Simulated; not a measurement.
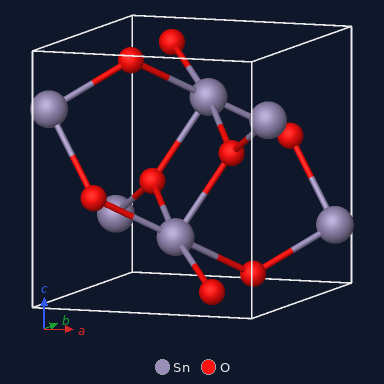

System: SnO₂, space group Pbcn (No. 60). The picture shows the cell.

The given structure:
```yaml
crystal:
  lattice:
    - [4.73226, 0.00000, 0.00000]
    - [0.00000, 5.74336, 0.00000]
    - [0.00000, 0.00000, 5.23811]
  atoms:
    - { symbol: Sn, position: [0.50000, 0.66519, 0.75000] }
    - { symbol: Sn, position: [0.00000, 0.83481, 0.25000] }
    - { symbol: Sn, position: [0.50000, 0.33481, 0.25000] }
    - { symbol: Sn, position: [0.00000, 0.16519, 0.75000] }
    - { symbol: O, position: [0.72980, 0.60762, 0.07888] }
    - { symbol: O, position: [0.22980, 0.89238, 0.92112] }
    - { symbol: O, position: [0.77020, 0.89238, 0.57888] }
    - { symbol: O, position: [0.27020, 0.60762, 0.42112] }
    - { symbol: O, position: [0.72980, 0.39238, 0.57888] }
    - { symbol: O, position: [0.22980, 0.10762, 0.42112] }
    - { symbol: O, position: [0.77020, 0.10762, 0.07888] }
    - { symbol: O, position: [0.27020, 0.39238, 0.92112] }
```

Method: energy, stress and cell of a relaxed crystal along a series of strains, atoms and what the cell freedom names relaxed within the symmetry; plane waves with PAW datasets, Γ-centred k mesh; energies extrapolated to zero smearing. Level: r2SCAN, no spin polarisation.

- wave cutoff: 500 eV
- k mesh: 6×6×6
- occupations: Gaussian
- smearing width: 0.02 eV
- strain kind: uniaxial along c
- cell freedom: lengths a and b free, angles held

What does the calculation give for the energy change against strain? The strain takes the values −2, −1, 0, 1, 2 %.

The energy rises on both sides of the starting structure, which is therefore the lowest of these points. The energy change is 3.64 meV/atom at strain −2 % and 3.52 meV/atom at 2 %; the lowest computed point is at strain 0 % (0.00 meV/atom), and no other minimum shows among the points.

```json
{"strain (%)": "-2", "energy change (meV/atom)": "3.64"}
{"strain (%)": "-1", "energy change (meV/atom)": "0.91"}
{"strain (%)": "0", "energy change (meV/atom)": "0.00"}
{"strain (%)": "1", "energy change (meV/atom)": "0.88"}
{"strain (%)": "2", "energy change (meV/atom)": "3.52"}
```

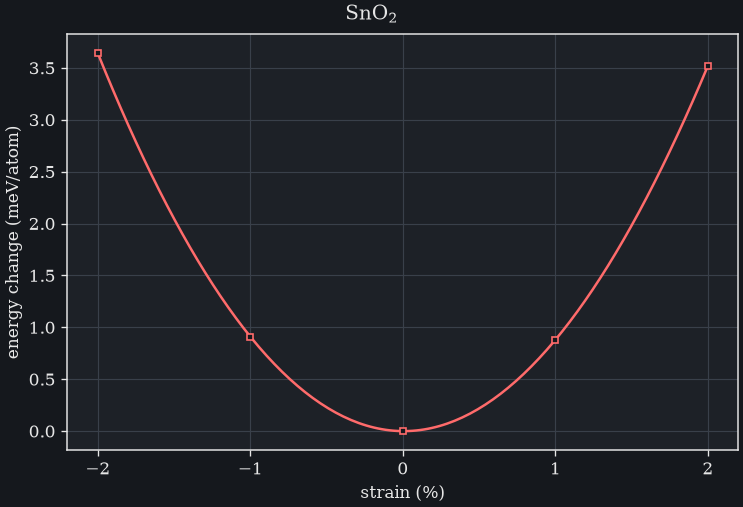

Wall-clock times with 12 atoms in the input: r2SCAN single point, 55 s; r2SCAN cell relaxation (4 runs), 5.6 to 6.2 min each. They ran on 2 threads of Intel Xeon at 2.5 GHz (Skylake/Cascade Lake). Launch command: `dft run input.yaml --threads 2 --pin off --max-ram 5120MiB --backend cpu --events-out ev --progress --plain --runs-dir out`. This isn't a like-for-like benchmark. The hosts were shared, so the times are rough. The program was a development build.
